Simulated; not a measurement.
## Two runs on Ni

System: Ni (P6₃/mmc, 2 atoms in the cell).
Method of run 1: Kohn-Sham DFT of a periodic cell, PBEsol, all-electron LAPW, scalar-relativistic, spin-polarised.

The structure derives from a Materials Project entry. Text and figures count atoms from 1; the logs count them from 0 in places.

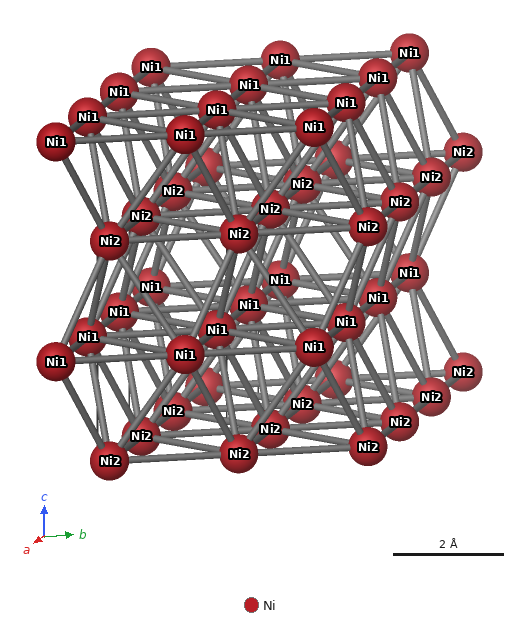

Figure 1. The structure (ball-and-stick view of the cell of the calculation, repeated 4 × 3 × 2, seen slightly off an axis; atoms are numbered from 1 in the order of the input). Near neighbours in the crystal (not all of them lie inside the picture): Ni has 12 Ni at 2.46 to 2.50 Å.

## Input file, run 1
```yaml
crystal:
  lattice:
    - [2.4642354424, 0.0, 0.0]
    - [-1.2321177212, 2.1340904941, 0.0]
    - [0.0, 0.0, 4.0997805916]
  atoms:
    - { symbol: Ni, position: [0.6666666667, 0.3333333333, 0.75], spin: 1.0 }
    - { symbol: Ni, position: [0.3333333333, 0.6666666667, 0.25], spin: 1.0 }
kpoints:
  mp_grid: { grid: [12, 12, 7] }
scf:
  occupations: { method: fermi_dirac, width: 0.05 }
hamiltonian:
  xc: pbesol
  pseudopotentials: { kind: all_electron, lapw: { basis_error: 0.001 } }
magnetization:
  spin_polarized: true
output:
  forces: true
  stress: true
  eigenvalues: true
```

Command:
```bash
dft run input.yaml --threads 2 --pin off --max-ram 6144MiB --backend cpu --events-out ev --progress --plain --runs-dir out
```

Hardware: 2 threads of AMD EPYC (Zen 3), 64 GiB of memory available, shared host.

## Output, shortened to warnings, some set-up lines, iterations and results (run 1)
```
Basis set: ecut = 317.5817021533351 eV, 287 PW (Γ), exchange–correlation at level 2
Symmetry: 24 space group operations
k-points: 76 of 1008
Initial density: superposition of atomic densities (chi_scale 0.1, normalization cell)
[...]
SCF iter   1: F=—  HF=-82696.172148 eV  |F-HF|=—  |Δ(HF+E_count)|=         —  Δρ=1.53e-2 (↑1.46e-2 ↓1.53e-2)  dr2=7.42e-3  dr2_m=4.22e-2  M=1.399 μB ∫|m|=1.483 μB  β_m=0.30  …
SCF iter   2: F=—  HF=-82696.178649 eV  |F-HF|=—  |Δ(HF+E_count)|=   6.50e-3  Δρ=1.13e-2 (↑1.09e-2 ↓1.13e-2)  dr2=4.21e-3  dr2_m=2.32e-2  M=1.373 μB ∫|m|=1.475 μB  β_m=0.65  …
SCF iter   3: F=—  HF=-82696.189369 eV  |F-HF|=—  |Δ(HF+E_count)|=   1.07e-2  Δρ=5.14e-4 (↑5.14e-4 ↓2.10e-4)  dr2=2.95e-5  dr2_m=1.99e-5  M=1.316 μB ∫|m|=1.475 μB  β_m=0.52  …
SCF iter   4: F=—  HF=-82696.187945 eV  |F-HF|=—  |Δ(HF+E_count)|=   1.42e-3  Δρ=2.59e-4 (↑1.41e-4 ↓2.59e-4)  dr2=6.99e-6  dr2_m=5.31e-6  M=1.316 μB ∫|m|=1.475 μB  β_m=0.61  …
SCF iter   5: F=—  HF=-82696.188074 eV  |F-HF|=—  |Δ(HF+E_count)|=   1.30e-4  Δρ=1.55e-4 (↑1.11e-4 ↓1.55e-4)  dr2=1.48e-6  dr2_m=2.92e-6  M=1.318 μB ∫|m|=1.479 μB  β_m=0.81  …
SCF iter   6: F=—  HF=-82696.188170 eV  |F-HF|=—  |Δ(HF+E_count)|=   9.58e-5  Δρ=3.64e-5 (↑1.45e-5 ↓3.64e-5)  dr2=8.65e-8  dr2_m=1.11e-7  M=1.321 μB ∫|m|=1.485 μB  β_m=0.90  …
SCF iter   7: F=—  HF=-82696.188180 eV  |F-HF|=—  |Δ(HF+E_count)|=   9.90e-6  Δρ=6.82e-6 (↑4.50e-6 ↓6.82e-6)  dr2=6.21e-9  dr2_m=3.77e-9  M=1.322 μB ∫|m|=1.487 μB  β_m=0.95  …
SCF iter   8: F=—  HF=-82696.188180 eV  |F-HF|=—  |Δ(HF+E_count)|=   3.70e-7  Δρ=2.73e-6 (↑1.39e-6 ↓2.73e-6)  dr2=9.43e-10  dr2_m=4.95e-10  M=1.322 μB ∫|m|=1.487 μB  β_m=0.98 …
SCF iter   9: F=-82696.188180 eV  HF=-82696.188180 eV  |F-HF|=1.72e-8  |Δ(HF+E_count)|=   6.41e-8  Δρ=1.99e-6 (↑1.12e-6 ↓1.99e-6)  dr2=6.02e-10  dr2_m=2.16e-10  M=1.322 μB …
SCF 1 converged in 9 iterations: F = -82696.188180 eV  dr2 = 6.02e-10
SCF converged after 9 iterations
Magnetization: 1.3219 μB (18.6609 up, 17.3391 down)
Absolute magnetization: 1.4871 μB (∫|ρ↑−ρ↓|)
Spin contamination: 0.0130 ħ² per cell (⟨S²⟩ above its minimum at these occupations)
Per-site moments (μB) at R_I (Å): [(0.6850287507015214, 1.2321177028618389), (0.6850287507015214, 1.2321177028618389)]
Free energy (F): -82696.188180 eV
Harris-Foulkes:  -82696.188180 eV  (|F-HF|=1.72e-8)
Internal energy: -82696.152988 eV  (E = F + TS)
E sigma→0 (E₀):  -82696.170584 eV
Entropy (-TS):   -0.035192 eV (-17.596 meV/atom)
Fermi energy:    18.358439 eV
--- Per-component energies (eV) ---
  E_band       = -560.515029
  E_kinetic    = 84008.514351
  E_xc         = -3390.383293
  E_electrostatic = -163314.284046  (all electrons and nuclei)
  E_smearing   = -0.035192  (= −TS)
  E_closure    = 0.000000  (closes the sum)
  E_atoms      = -82680.690889  (free atoms, spherical and without spin; not in F)
  Σ components = -82696.188180   (vs F -82696.188180, Δ=0.00e0)
  Basis errors (estimates in eV, not in F): energy 2.6e-4 per atom: plane waves 2.2e-4 (1.1e-4 summed), levels above the bands 6.8e-82, relativity 1.7e-8, radial functions 4.2e-5, core shells 2.7e-10; eigenvalues (radial functions only) 8.1e-7; not estimated: angular momenta, meshes, grids; target …
--- Forces (eV/Å), atoms counted from 1 ---
  atom   1  Ni     0.00000000    -0.00000000     0.00000000
  atom   2  Ni    -0.00000000     0.00000000     0.00000000
  max |Σ_I F_I| component: 2.31e-18 eV/Å
--- Stress (GPa, compression-positive) ---
       -5.791085       0.000000       0.000000
        0.000000      -5.791085       0.000000
        0.000000       0.000000      -9.522429
  P = ⅓ Tr σ = -7.0349 GPa (-70.349 kbar)
```

Run 2 used a changed input.

## The two runs side by side

| quantity | run 1 | run 2 |
| --- | --- | --- |
| outcome | converged | converged |
| free energy per atom (eV) | −41348.0941 | −41316.5626 |
| energy per atom, smearing taken to zero (eV) | −41348.0853 | −41316.5536 |
| gap on the mesh (eV) | 0.00 | 0.00 |
| net moment of the cell (μB) | 1.32 | 1.26 |
| absolute moment of the cell (μB) | 1.49 | 1.39 |
| pressure (GPa) | −7.03 | −14.65 |
| largest force (eV/Å) | 0.000 | 0.000 |
| SCF iterations | 9 | 8 |
| irreducible k-points | 76 | 76 |
| plane waves at Γ | 287 | 287 |
| wall time (shared host) | 39 s | 34 s |

What was changed in the input?

The change (lines with − go, lines with + come):
```diff
-  xc: pbesol
+  xc: lda
```

The total energies belong to different methods, so their difference says nothing on which is more stable or more accurate. The net moment of the cell goes from 1.32 to 1.26 μB. The pressure goes from −7.03 to −14.65 GPa. The functional changes from PBEsol to LDA. Along LDA, PBEsol, PBE and RPBE the binding weakens and the preferred volume grows, so the same cell is under more pressure with the later ones. The SCF takes 8 iterations against 9.

## Output, shortened to warnings, some set-up lines, iterations and results (run 2)
```
Basis set: ecut = 317.81457087752307 eV, 287 PW (Γ), exchange–correlation at level 2
Symmetry: 24 space group operations
k-points: 76 of 1008
Initial density: superposition of atomic densities (chi_scale 0.1, normalization cell)
[...]
SCF iter   1: F=—  HF=-82633.122179 eV  |F-HF|=—  |Δ(HF+E_count)|=         —  Δρ=1.72e-2 (↑1.60e-2 ↓1.72e-2)  dr2=9.18e-3  dr2_m=5.22e-2  M=1.337 μB ∫|m|=1.412 μB  β_m=0.30  …
SCF iter   2: F=—  HF=-82633.122775 eV  |F-HF|=—  |Δ(HF+E_count)|=   5.97e-4  Δρ=1.25e-2 (↑1.17e-2 ↓1.25e-2)  dr2=5.55e-3  dr2_m=2.75e-2  M=1.319 μB ∫|m|=1.406 μB  β_m=0.65  …
SCF iter   3: F=—  HF=-82633.149023 eV  |F-HF|=—  |Δ(HF+E_count)|=   2.62e-2  Δρ=2.75e-3 (↑1.96e-3 ↓2.75e-3)  dr2=1.89e-3  dr2_m=3.34e-4  M=1.247 μB ∫|m|=1.370 μB  β_m=0.47  …
SCF iter   4: F=—  HF=-82633.125285 eV  |F-HF|=—  |Δ(HF+E_count)|=   2.37e-2  Δρ=3.41e-4 (↑3.38e-4 ↓3.41e-4)  dr2=8.10e-5  dr2_m=1.31e-6  M=1.259 μB ∫|m|=1.385 μB  β_m=0.65  …
SCF iter   5: F=—  HF=-82633.125262 eV  |F-HF|=—  |Δ(HF+E_count)|=   2.39e-5  Δρ=1.08e-4 (↑1.08e-4 ↓1.07e-4)  dr2=6.92e-6  dr2_m=3.32e-7  M=1.259 μB ∫|m|=1.386 μB  β_m=0.78  …
SCF iter   6: F=—  HF=-82633.125264 eV  |F-HF|=—  |Δ(HF+E_count)|=   2.65e-6  Δρ=1.55e-5 (↑1.55e-5 ↓1.32e-5)  dr2=2.97e-8  dr2_m=3.03e-8  M=1.259 μB ∫|m|=1.387 μB  β_m=0.89  …
SCF iter   7: F=—  HF=-82633.125265 eV  |F-HF|=—  |Δ(HF+E_count)|=   2.32e-7  Δρ=2.91e-6 (↑1.27e-6 ↓2.91e-6)  dr2=7.78e-10  dr2_m=7.43e-10  M=1.259 μB ∫|m|=1.387 μB  β_m=0.94 …
SCF iter   8: F=-82633.125265 eV  HF=-82633.125265 eV  |F-HF|=3.93e-10  |Δ(HF+E_count)|=   1.04e-8  Δρ=5.22e-7 (↑3.50e-7 ↓5.22e-7)  dr2=1.03e-10  dr2_m=1.30e-11  M=1.259 μB …
SCF 1 converged in 8 iterations: F = -82633.125265 eV  dr2 = 1.03e-10
SCF converged after 8 iterations
Magnetization: 1.2593 μB (18.6297 up, 17.3703 down)
Absolute magnetization: 1.3870 μB (∫|ρ↑−ρ↓|)
Spin contamination: 0.0093 ħ² per cell (⟨S²⟩ above its minimum at these occupations)
Per-site moments (μB) at R_I (Å): [(0.6488876329539544, 1.2321177028618409), (0.6488876329539544, 1.2321177028618409)]
Free energy (F): -82633.125265 eV
Harris-Foulkes:  -82633.125265 eV  (|F-HF|=3.93e-10)
Internal energy: -82633.088979 eV  (E = F + TS)
E sigma→0 (E₀):  -82633.107122 eV
Entropy (-TS):   -0.036285 eV (-18.143 meV/atom)
Fermi energy:    18.072443 eV
--- Per-component energies (eV) ---
  E_band       = -564.491557
  E_kinetic    = 83915.227809
  E_xc         = -3326.190485
  E_electrostatic = -163222.126304  (all electrons and nuclei)
  E_smearing   = -0.036285  (= −TS)
  E_closure    = 0.000000  (closes the sum)
  E_atoms      = -82616.701191  (free atoms, spherical and without spin; not in F)
  Σ components = -82633.125265   (vs F -82633.125265, Δ=0.00e0)
  Basis errors (estimates in eV, not in F): energy 2.5e-4 per atom: plane waves 2.2e-4 (1.1e-4 summed), levels above the bands 5.3e-82, relativity 2.9e-9, radial functions 3.6e-5, core shells 2.7e-10; eigenvalues (radial functions only) 1.6e-6; not estimated: angular momenta, meshes, grids; target …
--- Forces (eV/Å), atoms counted from 1 ---
  atom   1  Ni     0.00000000    -0.00000000     0.00000000
  atom   2  Ni    -0.00000000     0.00000000     0.00000000
  max |Σ_I F_I| component: 6.94e-18 eV/Å
--- Stress (GPa, compression-positive) ---
      -13.530999       0.000000       0.000000
        0.000000     -13.530999       0.000000
        0.000000       0.000000     -16.894413
  P = ⅓ Tr σ = -14.6521 GPa (-146.521 kbar)
```

For run 1: The cell is under a tension of 7.0 GPa at this level, so it is not at its volume of zero pressure. For run 2: The cell is under a tension of 14.7 GPa at this level, so it is not at its volume of zero pressure.
